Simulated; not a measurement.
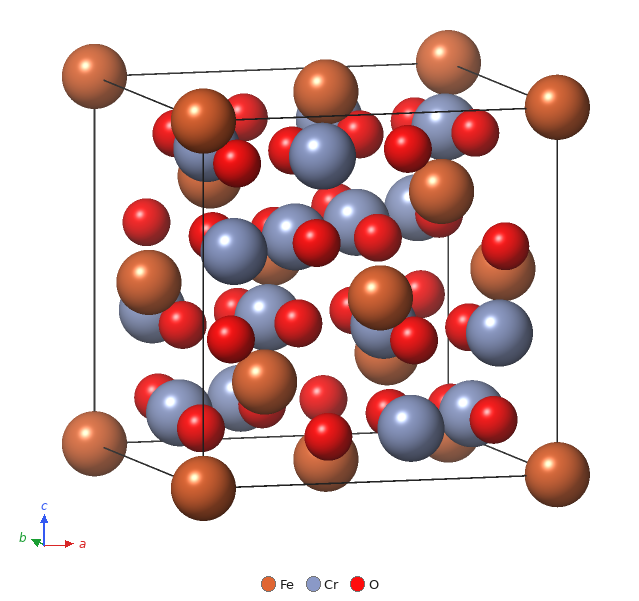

Shown here is a spheres-only view of the crystal, taken slightly off an axis. Atoms at the boundary of the conventional unit cell (the box) are drawn once for each face, edge or corner they touch.

Cell: a = 8.478 Å, b = 8.478 Å, c = 8.478 Å, α = 90.00°, β = 90.00°, γ = 90.00°.

The composition is Cr$_{2}$FeO$_{4}$.

Q: Which Bravais lattice does it have?

A: Face-centred cubic.

Q: Give the space group.

A: Fd-3m (No. 227), with Fe on 8a, Cr on 16d and O on 32e.

Q: Which textbook structure type do you recognise?

A: Spinel.

The picture shows a structure as deposited in the Crystallography Open Database, scaled to 103.7 % of the listed volume; the geometry isn't optimised. An electronic-structure calculation with the program was run on it.

The run behind this (14 atoms in its input) needed 5.4 min (wall time) on 2 threads of Arm Neoverse V1, with a peak memory of 1.7 GiB. The host was shared, and the program was a development build.
